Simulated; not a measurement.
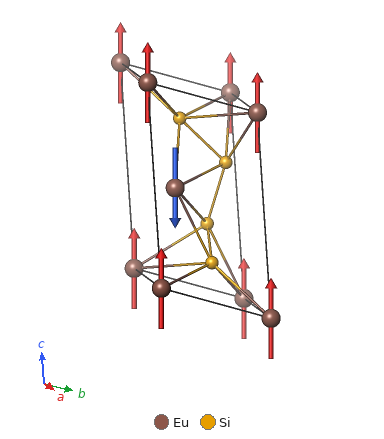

The crystal in a ball-and-stick representation, seen slightly off an axis. Thin lines show the cell (the run's own, in a reduced setting), with boundary atoms drawn in all their periodic places. Arrows are the site magnetic moments above 0.25 μB (those induced on non-metal atoms are left out); longer means larger, and red and blue are up and down (without spin-orbit coupling the axis itself is arbitrary).

This is the lowest state found for EuSi₂. Level of theory and settings: unnamed code, DFT, PAW plane waves, PBE, plane waves up to 420 eV, k-points about 0.34 Å⁻¹ apart, Fermi-Dirac smearing of 0.013 eV, collinear spins.

Name the magnetic order and give the moments.

Antiferromagnetic (within this cell). Site moments: 1 Eu +6.6 μB and 1 Eu −6.6 μB. The net spin moment of the whole cell is 0.0 μB.

It goes back to a structure as deposited in the Crystallography Open Database, scaled to 100.7 % of the listed volume. This is the structure after a relaxation with DFT, PAW plane waves, PBE.

Cost: the run behind this (6 atoms in its input) took 5.7 min (wall time) on 2 threads of Intel Xeon 6975P-C (Granite Rapids). The command was `dft run input.yaml --threads 2 --pin off --max-ram 4096MiB --backend cpu --events-out ev --progress --plain --runs-dir out`. The host was shared, and the program was a development build.
